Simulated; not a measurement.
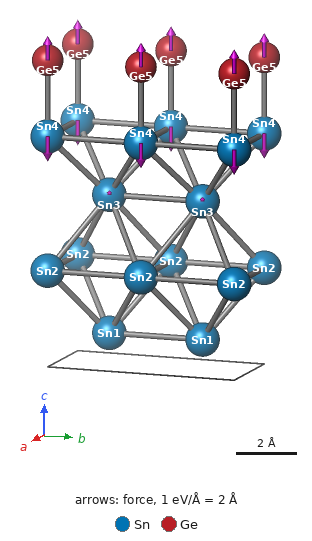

Starting geometry of a slab of composition Sn4Ge (cut from the I4/mmm phase) with the computed forces as purple arrows. A ball-and-stick model of the 1 × 2 repeat of the cell, outlined in the plane, without the vacuum, seen slightly off an axis.

Case: Ge put at a top Sn site. The slab is the (1 1 0) face of Sn with Ge on it. 2 atoms are held fixed.

These are results of DFT PBEsol, scalar-relativistic, plane waves, PAW, not measurements. (plane-wave cutoff 420 eV; k-point mesh 9 × 9 × 1; occupations gaussian; smearing width 0.1 eV; no spin polarisation; dipole correction; atoms relaxed in a fixed cell; force threshold 0.03 eV/Å; at most 70 steps)

Is this structure relaxed? If not, where do the atoms go?

Answer. It isn't relaxed: the largest force vector, on Sn4, is 0.43 eV/Å. The final displacements follow the starting forces only in part (cosine between the two patterns 0.42). The energy falls by 16.8 meV per cell of the calculation in 2 geometry steps. The largest force component left free by the constraints goes from 0.43 to 0.0086 eV/Å. The atom that moves furthest is Ge5 (0.12 Å along the normal (+c)). Largest moves by element: Ge 0.12 Å, Sn 0.06 Å. The lattice vectors keep their values. Near-neighbour distances that change, for instance: Sn4–Ge5 2.600 → 2.674 Å, Sn2–Sn3 3.339 → 3.380 Å, Sn2–Sn3 (another image) 3.512 → 3.551 Å, Sn3–Sn4 3.141 → 3.133 Å.

Limits of the set-up: the periodic images lie only 3.4 Å apart, so the values are limited by the cell's size.

Time and hardware: the PBEsol relaxation behind this (5 atoms in its input) took 1.7 min of wall time on one thread of Arm Neoverse V1, with a peak memory of 0.58 GiB. Launch command: `dft run input.yaml --threads 1 --pin off --max-ram 2560MiB --backend cpu --events-out ev --progress --plain --runs-dir out`. The host was shared, and the program was a development build.
